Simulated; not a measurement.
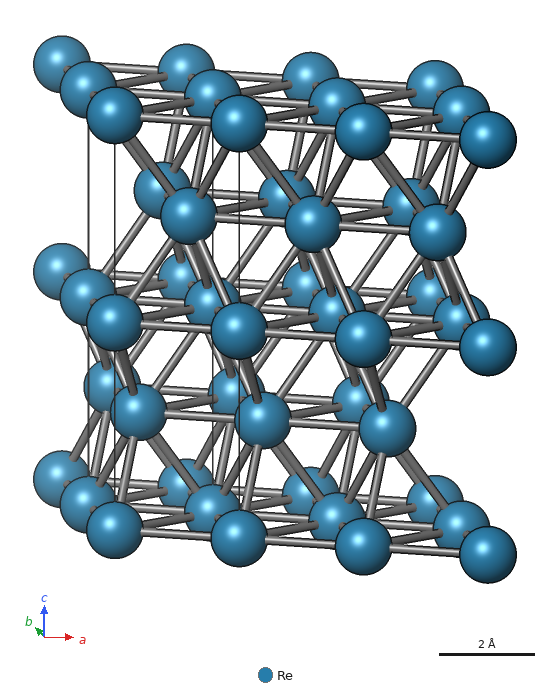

Reference structure: a symmetric starting cell of Re. The picture is a ball-and-stick view of the cell of the calculation, repeated 3 × 2 × 1 with one cell outlined, seen slightly off an axis.

Level of theory: DFT PBEsol, scalar-relativistic, plane waves, PAW. Set-up: plane-wave cutoff 420 eV; k-point mesh 18 × 18 × 6; occupations gaussian; smearing width 0.1 eV; no spin polarisation.

Change: The cell is strained by +0.4 % along c and −2.6 % across it (volume −4.8 %), the atoms keeping their fractional coordinates. No relaxation follows. The starting cell wasn't computed here and needn't be at equilibrium, so the pressure needn't be due to the change alone.

Input file:
```yaml
crystal:
  lattice:
    - [2.6936590693, 0.0, 0.0]
    - [-1.3468295346, 2.3327771831, 0.0]
    - [0.0, 0.0, 8.9720082755]
  atoms:
    - { symbol: Re, position: [0.0, 0.0, 0.0] }
    - { symbol: Re, position: [0.33333333, 0.66666667, 0.25] }
    - { symbol: Re, position: [0.0, 0.0, 0.5] }
    - { symbol: Re, position: [0.66666667, 0.33333333, 0.75] }
basis:
  ecutwfc: 420
kpoints:
  mp_grid: { grid: [18, 18, 6] }
hamiltonian:
  xc: pbesol
scf:
  occupations: { method: gaussian, width: 0.1 }
output:
  forces: true
  stress: true
  eigenvalues: true
```

> Predict the response.

The pressure is 13.7 GPa (not all of it need come from the change, since the unchanged cell can be under pressure at this level too). The principal stresses (compression positive) are 0.6 GPa along c and 20.2 GPa across it. All forces vanish by symmetry. Some distances before and after: Re–Re 2.766 → 2.694 Å, Re–Re 2.747 → 2.729 Å. The space group stays P6_3/mmc (No. 194).

The changed structure in the same view:

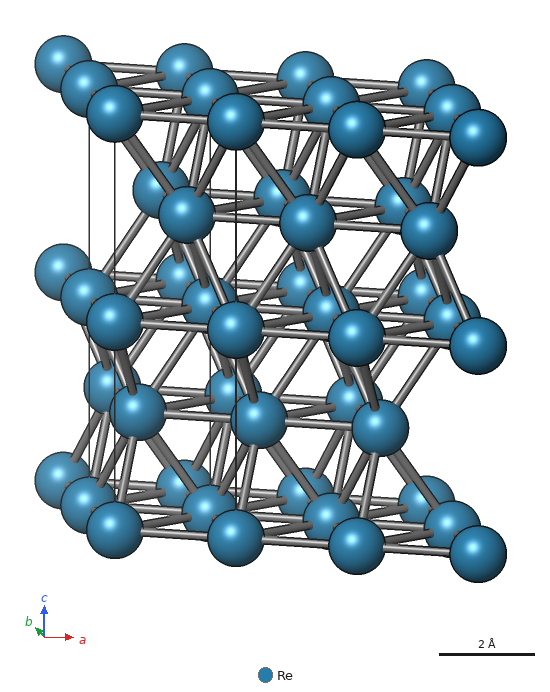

Timing: the PBEsol single point behind this (4 atoms in its input) took 4.2 s of wall time on one thread (processor not recorded). The program was a development build.
